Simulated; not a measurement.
# Run report: NbW₁₅S₃₂ (charge −1), geometry relaxation (part 1 of 3)

NbW₁₅S₃₂ (defect cell, 48 atoms in the cell, total charge −1), computed with DFT PBE, scalar-relativistic, plane waves, PAW, no spin polarisation.

The structure derives from a Materials Project entry. It belongs to a series of runs on one base structure; here: Nb on a W site (a), charge -1, atoms relaxed at the host's cell.

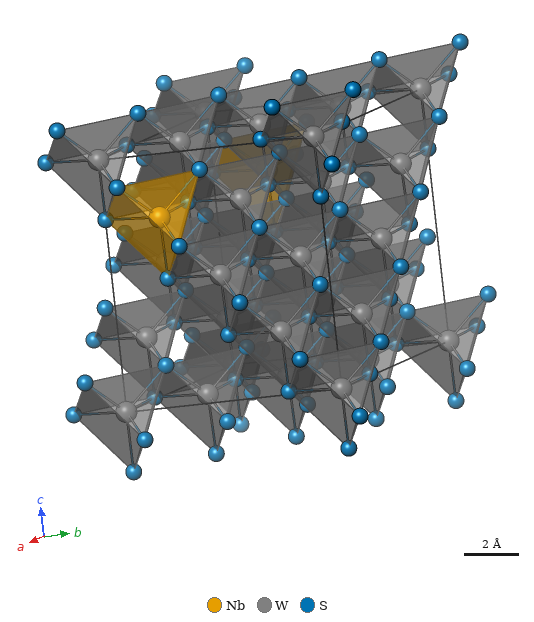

Figure 1. The starting structure (polyhedral view of the cell of the calculation, seen slightly off an axis; polyhedra are completed across the faces of the cell).

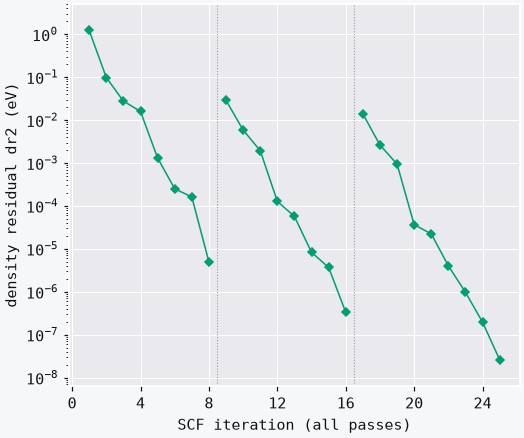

Figure 2. Convergence of the self-consistent field: density residual dr2 against the SCF iteration. The dotted lines part the SCF passes of the relaxation: geometry steps, rejected trials and re-solves on a re-selected basis. The passes take 8, 8 and 9 iterations.

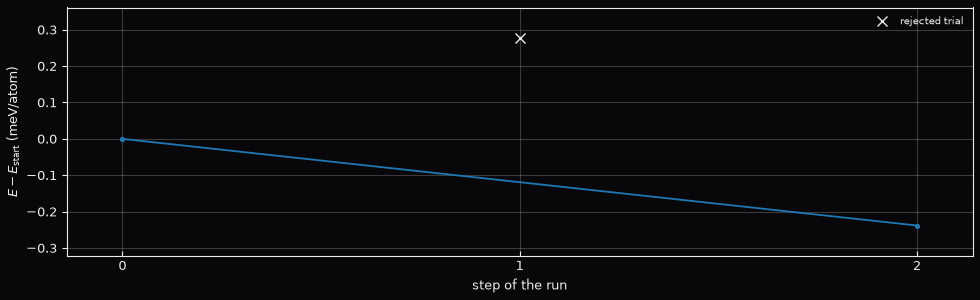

Figure 3. Progress of the relaxation, step by step (the first geometry is step 0 here and step 1 in the log). The largest moves, 0.014 Å, are those of S26, S30, S31, S42, S46 and S47. By element the largest moves are S 0.014 Å, W 0.008 Å. Nb stays in place. The cell stays as it was. The energy falls by 0.2 meV per atom in 2 geometry steps. The largest force component goes from 0.17 to 0.023 eV/Å. The line search rejected the trial step at point 1 (counted from 0) and went back. (Atoms are counted from 1 in the order of the input.)

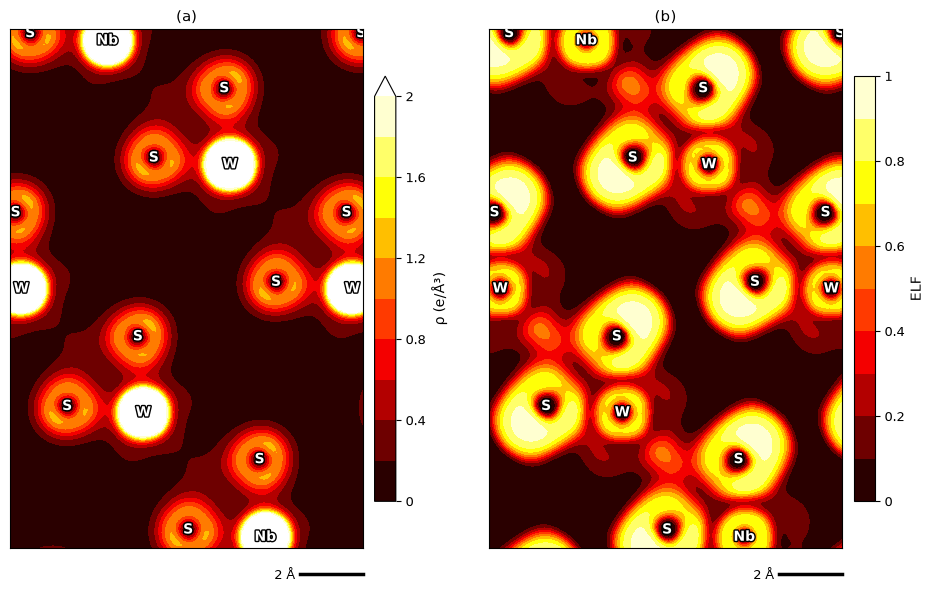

Figure 4. (a) valence electron density; (b) ELF on the (011̄) plane of the calculation cell. The section cuts through Nb, W and S sites. W–S (2.42 Å): ρ at the midpoint is about 0.61 e/Å³; the ELF is about 0.50 at the midpoint. Nb–S (2.46 Å): the density is about 0.54 e/Å³ at the midpoint; the ELF is about 0.40 at the midpoint. Away from the nuclei the density in this plane falls to 0.003 e/Å³ at its lowest. The ELF has a maximum of about 0.55 in the space between the atoms. The strong features right at Nb and W lie inside the PAW spheres (semicore, d or f shells) and say nothing about bonding. The plotted fields are those of the smooth pseudo-waves, so they aren't physical inside the PAW spheres.

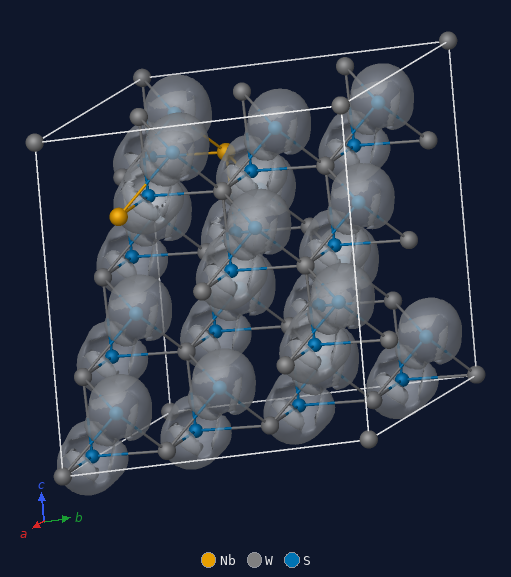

Figure 5. Isosurface of the electron localisation function at 0.8 (grey), seen slightly off an axis. Only the valence region is drawn (cores and ρ < 0.01 e/Å³ removed). Sticks mark near contacts. The outline is the calculation cell. Profiles from the grid: W–S (2.42 Å): the ELF is about 0.50 at the midpoint. Nb–S (2.46 Å): the ELF is about 0.40 at the midpoint.

The input and output of the run follow.

### Input file
```yaml
crystal:
  lattice:
    - [6.375494673, 3.6808935657, 7.4744489262]
    - [-6.375494673, 3.6808935657, 7.4744489262]
    - [0.0, -7.3617871314, 7.4744489262]
  atoms:
    - { symbol: Nb, position: [0.0006743641, 0.2506743641, 0.7506743641] }
    - { symbol: W, position: [0.0015493853, 0.5016755631, 0.4988139828] }
    - { symbol: W, position: [0.0008208126, 0.7506047011, 0.2506047011] }
    - { symbol: W, position: [0.2516755631, -0.0011860172, 0.7515493853] }
    - { symbol: W, position: [0.0015493853, -0.0011860172, 0.0016755631] }
    - { symbol: W, position: [0.2516755631, 0.2515493853, 0.4988139828] }
    - { symbol: W, position: [0.2509144176, 0.5009144176, 0.2501453161] }
    - { symbol: W, position: [0.5006047011, 0.7506047011, 0.7508208126] }
    - { symbol: W, position: [0.2509144176, 0.7501453161, 0.0009144176] }
    - { symbol: W, position: [0.5003590962, 0.0008636173, 0.5008636173] }
    - { symbol: W, position: [0.5006047011, 0.2508208126, 0.2506047011] }
    - { symbol: W, position: [0.7488139828, 0.5016755631, 0.7515493853] }
    - { symbol: W, position: [0.5001453161, 0.5009144176, 0.0009144176] }
    - { symbol: W, position: [0.7508636173, 0.7503590962, 0.5008636173] }
    - { symbol: W, position: [0.7508636173, 0.0008636173, 0.2503590962] }
    - { symbol: W, position: [0.7488139828, 0.2515493853, 0.0016755631] }
    - { symbol: S, position: [0.4041305629, 0.6541305629, 0.1541305629] }
    - { symbol: S, position: [0.4047576915, 0.9028828343, 0.9045539326] }
    - { symbol: S, position: [0.403605605, 0.1538322657, 0.6538322657] }
    - { symbol: S, position: [0.6528828343, 0.4045539326, 0.1547576915] }
    - { symbol: S, position: [0.4047576915, 0.4045539326, 0.4028828343] }
    - { symbol: S, position: [0.6528828343, 0.6547576915, 0.9045539326] }
    - { symbol: S, position: [0.6539498018, 0.9039498018, 0.6539254064] }
    - { symbol: S, position: [0.9038322657, 0.1538322657, 0.153605605] }
    - { symbol: S, position: [0.6539498018, 0.1539254064, 0.4039498018] }
    - { symbol: S, position: [0.9001523376, 0.4064267857, 0.9064267857] }
    - { symbol: S, position: [0.9038322657, 0.653605605, 0.6538322657] }
    - { symbol: S, position: [0.1545539326, 0.9028828343, 0.1547576915] }
    - { symbol: S, position: [0.9039254064, 0.9039498018, 0.4039498018] }
    - { symbol: S, position: [0.1564267857, 0.1501523376, 0.9064267857] }
    - { symbol: S, position: [0.1564267857, 0.4064267857, 0.6501523376] }
    - { symbol: S, position: [0.1545539326, 0.6547576915, 0.4028828343] }
    - { symbol: S, position: [0.263858954, 0.513858954, 0.013858954] }
    - { symbol: S, position: [0.264656547, 0.7627782214, 0.7644118874] }
    - { symbol: S, position: [0.2641406397, 0.0143426088, 0.5143426088] }
    - { symbol: S, position: [0.5127782214, 0.2644118874, 0.014656547] }
    - { symbol: S, position: [0.264656547, 0.2644118874, 0.2627782214] }
    - { symbol: S, position: [0.5127782214, 0.514656547, 0.7644118874] }
    - { symbol: S, position: [0.5141178585, 0.7641178585, 0.5140700128] }
    - { symbol: S, position: [0.7643426088, 0.0143426088, 0.0141406397] }
    - { symbol: S, position: [0.5141178585, 0.0140700128, 0.2641178585] }
    - { symbol: S, position: [0.75948212, 0.2657852845, 0.7657852845] }
    - { symbol: S, position: [0.7643426088, 0.5141406397, 0.5143426088] }
    - { symbol: S, position: [0.0144118874, 0.7627782214, 0.014656547] }
    - { symbol: S, position: [0.7640700128, 0.7641178585, 0.2641178585] }
    - { symbol: S, position: [0.0157852845, 0.00948212, 0.7657852845] }
    - { symbol: S, position: [0.0157852845, 0.2657852845, 0.50948212] }
    - { symbol: S, position: [0.0144118874, 0.514656547, 0.2627782214] }
  host:
    lattice:
      - [1.5938736683, 0.9202233914, 7.4744489262]
      - [-1.5938736683, 0.9202233914, 7.4744489262]
      - [0.0, -1.8404467828, 7.4744489262]
    atoms:
      - { symbol: W, position: [0.0006774492, 0.0006774492, 0.0006774492] }
      - { symbol: S, position: [0.4040742748, 0.4040742748, 0.4040742748] }
      - { symbol: S, position: [0.263948276, 0.263948276, 0.263948276] }
total_charge: -1
basis:
  ecutwfc: 420
  xc_grid: 2
kpoints:
  mp_grid: { grid: [2, 2, 2], shift: [0.5, 0.5, 0.5] }
hamiltonian:
  xc: pbe
scf:
  occupations: { method: gaussian, width: 0.01 }
output:
  forces: true
  stress: false
  eigenvalues: true
  charged_corrections:
    defect_position: [0.00067745, 0.25067745, 0.75067745]
    epsilon: [[11.5894, 0.0, 0.0], [0.0, 11.5894, 0.0], [0.0, 0.0, 3.2073]]
  write_density: true
  write_potential: true
  elf: true
  volumetric_format: npy
relax:
  adjacent_minimum: "off"
  f_tol: 0.025
  max_steps: 45
```

Launched with:
```bash
dft run input.yaml --threads 4 --pin off --max-ram 6144MiB --backend cpu --events-out ev --progress --plain --runs-dir out
```

### Output
```
Engine: dft, aarch64-unknown-linux-gnu
Pseudopotentials: kind: paw
Pseudopotential: Nb, paw, valence charge 13, recommended cutoff 420 eV (normal), Nb.paw
Pseudopotential: W, paw, valence charge 14, recommended cutoff 420 eV (normal), W.paw
Pseudopotential: S, paw, valence charge 6, recommended cutoff 420 eV (normal), S.paw
Functional definition: PBE
  parameter kappa = 0.804
  parameter beta = 0.06672455060314922
  exchange = pbe_x(kappa = kappa, mu = beta*pi^2/3)
  correlation = pbe_c(beta = beta)
Crystal: 48 atoms, lattice volume = 1052.441 Å³
Basis set: ecut = 420 eV, 20557 PW (Γ), exchange–correlation on 144×144×144 points (8 copies of the dense FFT grid, shifted against one another)
Bands: 256, of which v1, the nominal top of the filled ones, is band 208 counted from 1 (207 counted from 0)
Symmetry: 6 space group operations
Space group: R3m (ITA 160), of the structure as read, at distance tolerance 1.0e-4 Å
k-points: 2 of 8 (time reversal used)
Non-local potential: Nb, projectors of the file, l = 0: 3, l = 1: 2, l = 2: 2, l = 3: 1
Non-local potential: W, projectors of the file, l = 0: 3, l = 1: 2, l = 2: 2, l = 3: 1
Non-local potential: S, projectors of the file, l = 0: 2, l = 1: 2, l = 2: 2
PAW form: soft (Blöchl's): semilocal exchange-correlation on the pseudo side does not see the compensation charge
PAW one-centre angular grid: Nb, 590 points (default); XC on 64 Gauss nodes
PAW one-centre angular grid: W, 590 points (default); XC on 64 Gauss nodes
PAW one-centre angular grid: S, 110 points (default); XC on 64 Gauss nodes
Initial density: superposition of atomic densities (neutral atoms scaled as one to the charged cell's electrons: chi_scale 0, normalization atom), corrected by the library's trained network
Initial wavefunctions: pseudopotential atomic-orbital guess
Functional: x = pbe(κ = 0.804, μ = 0.2195149727645171), c = pbe(β = 0.06672455060314922)
SCF iter   1: F=—  HF=-189223.172952 eV  |F-HF|=—  |Δ(HF+E_count)|=         —  Δρ=6.82e-3  dr2=1.23e0  ethr=1.77e-3  ⟨swp⟩=7.0  Hψ=2086  notcnv=0  defer=36
preconditioner: auto → Resta (q_TF=auto, 2.337 Å⁻¹)  ε∞=6.4  [insulator: Δε(μ)=1.981 eV  Ē_g=8.332 eV  σ=0.010 eV  W_gap=1.00  n_scr=214 (ndim 8)  ℏωp=19.4 eV  f_vac=0.191  D(μ)=0.00/eV (n_scr^D=0)  ε∞_Penn≈6.4]
SCF iter   2: F=—  HF=-189223.063158 eV  |F-HF|=—  |Δ(HF+E_count)|=   1.10e-1  Δρ=3.33e-3  dr2=9.81e-2  ethr=2.94e-4  ⟨swp⟩=2.0  Hψ=779  notcnv=0  defer=76
SCF iter   3: F=—  HF=-189223.072866 eV  |F-HF|=—  |Δ(HF+E_count)|=   9.71e-3  Δρ=1.72e-3  dr2=2.78e-2  ethr=2.36e-5  ⟨swp⟩=3.5  Hψ=683  notcnv=0  defer=76
SCF iter   4: F=—  HF=-189223.082503 eV  |F-HF|=—  |Δ(HF+E_count)|=   9.64e-3  Δρ=9.38e-4  dr2=1.59e-2  ethr=6.68e-6  ⟨swp⟩=3.0  Hψ=697  notcnv=0  defer=76
SCF iter   5: F=—  HF=-189223.082759 eV  |F-HF|=—  |Δ(HF+E_count)|=   2.56e-4  Δρ=2.31e-4  dr2=1.31e-3  ethr=3.82e-6  ⟨swp⟩=2.0  Hψ=747  notcnv=0  defer=76
SCF iter   6: F=—  HF=-189223.086639 eV  |F-HF|=—  |Δ(HF+E_count)|=   3.88e-3  Δρ=7.95e-5  dr2=2.51e-4  ethr=3.15e-7  ⟨swp⟩=2.0  Hψ=731  notcnv=0  defer=76
SCF iter   7: F=—  HF=-189223.086685 eV  |F-HF|=—  |Δ(HF+E_count)|=   4.60e-5  Δρ=7.03e-5  dr2=1.62e-4  ethr=6.04e-8  ⟨swp⟩=2.0  Hψ=660  notcnv=0  defer=76
SCF iter   8: F=-189223.086684 eV  HF=-189223.086679 eV  |F-HF|=4.84e-6  |Δ(HF+E_count)|=   5.91e-6  Δρ=1.81e-5  dr2=4.97e-6  ethr=3.76e-9  ⟨swp⟩=19.5  Hψ=5290  notcnv=0
SCF 1 converged in 8 iterations: F = -189223.086684 eV  dr2 = 4.97e-6
  greatest PAW one-centre occupation: 1.000 electrons in one spin orbital (limit 2), on the W atom at site 14 (counted from 0), in its partial waves of l = 0
relax step   1: F+E_penalty+E_count = -189223.08668416 eV  Δ(F+E_penalty+E_count) = +0.000e0 eV  max|allowed force component| = 1.723e-1 eV/Å  Δτ_max = 0.0000 Å  (8 SCF iters, dr2 threshold 1.56e-5 eV, accepted)
Initial density: handed on by an earlier stage of this run
Initial wavefunctions: those handed on with the density
iter 1 solved again at ethr=6.93e-6 eV; its pass at ethr=3.10e-3 eV (dr2=2.88e-2 eV) is discarded
SCF iter   1: F=—  HF=-189223.073951 eV  |F-HF|=—  |Δ(HF+E_count)|=         —  Δρ=1.69e-3  dr2=2.89e-2  ethr=6.93e-6  ⟨swp⟩=2.0  Hψ=1474  notcnv=0  defer=75
preconditioner: auto → Resta (q_TF=auto, 2.337 Å⁻¹)  ε∞=6.5  [insulator: Δε(μ)=1.994 eV  Ē_g=8.272 eV  σ=0.010 eV  W_gap=1.00  n_scr=214 (ndim 8)  ℏωp=19.4 eV  f_vac=0.185  D(μ)=0.00/eV (n_scr^D=0)  ε∞_Penn≈6.5]
SCF iter   2: F=—  HF=-189223.070357 eV  |F-HF|=—  |Δ(HF+E_count)|=   3.59e-3  Δρ=9.23e-4  dr2=5.86e-3  ethr=6.93e-6  ⟨swp⟩=3.0  Hψ=628  notcnv=0  defer=75
SCF iter   3: F=—  HF=-189223.069669 eV  |F-HF|=—  |Δ(HF+E_count)|=   6.88e-4  Δρ=4.25e-4  dr2=1.94e-3  ethr=1.41e-6  ⟨swp⟩=2.0  Hψ=731  notcnv=0  defer=75
SCF iter   4: F=—  HF=-189223.069461 eV  |F-HF|=—  |Δ(HF+E_count)|=   2.08e-4  Δρ=7.72e-5  dr2=1.28e-4  ethr=4.66e-7  ⟨swp⟩=2.0  Hψ=634  notcnv=0  defer=75
SCF iter   5: F=—  HF=-189223.073324 eV  |F-HF|=—  |Δ(HF+E_count)|=   3.86e-3  Δρ=4.44e-5  dr2=5.69e-5  ethr=3.07e-8  ⟨swp⟩=2.0  Hψ=746  notcnv=0  defer=75
SCF iter   6: F=—  HF=-189223.073320 eV  |F-HF|=—  |Δ(HF+E_count)|=   3.11e-6  Δρ=1.58e-5  dr2=8.28e-6  ethr=1.37e-8  ⟨swp⟩=2.0  Hψ=639  notcnv=0  defer=75
SCF iter   7: F=—  HF=-189223.073322 eV  |F-HF|=—  |Δ(HF+E_count)|=   1.08e-6  Δρ=1.07e-5  dr2=3.69e-6  ethr=4.46e-10  ⟨swp⟩=19.0  Hψ=4802  notcnv=0
SCF iter   8: F=-189223.073322 eV  HF=-189223.073322 eV  |F-HF|=4.56e-8  |Δ(HF+E_count)|=   9.56e-8  Δρ=3.42e-6  dr2=3.32e-7  ethr=4.46e-10  ⟨swp⟩=12.0  Hψ=4116  notcnv=0
SCF 2 converged in 8 iterations: F = -189223.073322 eV  dr2 = 3.32e-7
  greatest PAW one-centre occupation: 1.000 electrons in one spin orbital (limit 2), on the W atom at site 12 (counted from 0), in its partial waves of l = 0
```

Run time: a run of the PBE relaxation behind this (48 atoms in its input) took 1.8 min on 4 threads of Arm Neoverse V2, with a peak memory of 2.7 GiB. The machine was shared with other jobs. The program was a development build.
